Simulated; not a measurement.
One cell, run at 4 values of the plane-wave cutoff (density cutoff scaled with it).
LaSb (Fm-3m, 2 atoms in the cell); DFT, PBE, all-electron LAPW, scalar-relativistic; 10×10×10 k-mesh, Fermi–Dirac smearing of 0.05 eV.
ΔE is the free energy less its value at the largest setting, 260 eV.
Dashed lines or grey bands mark the tolerance: 1 meV/atom and 0.1 GPa.
The pressure holds the program's Pulay correction for the finite basis; without it, low cutoffs would be much further off.
Values: 90 eV, 180 eV, 220 eV and 260 eV.

Question: How do the results converge (to 1 meV/atom and 0.1 GPa)?

Answer: The free energy is within 1 meV/atom of the largest setting's value from 180 eV on. It is off by 19 meV/atom at 90 eV (always above it). The pressure is within 0.1 GPa of the largest setting's value from 180 eV on. It is 1.64 GPa at 90 eV and 1.52 GPa at 260 eV. The smaller bases give higher energies, which fall towards the limit as the basis grows.

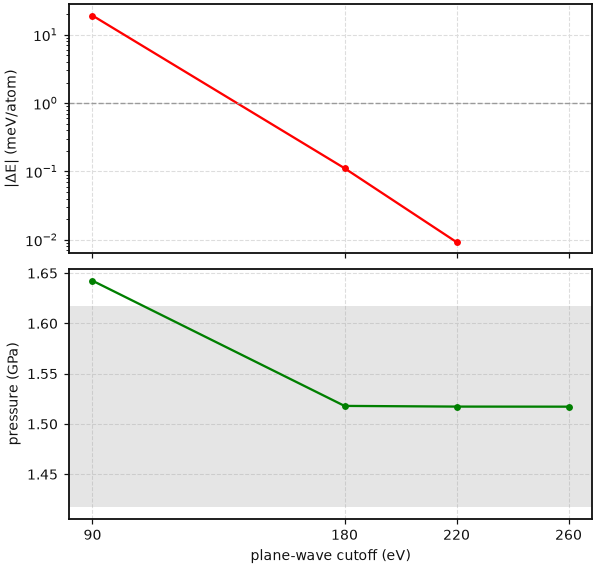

Time and hardware: 4 timed runs behind this (inputs of 2 atoms) took 9 to 21 s of wall time each, on one thread of Arm Neoverse V2. Launch command: `dft run input.yaml --threads 1 --pin off --max-ram 2048MiB --backend cpu --events-out ev --progress --plain --runs-dir out`. The hosts were shared, and the program was a development build.
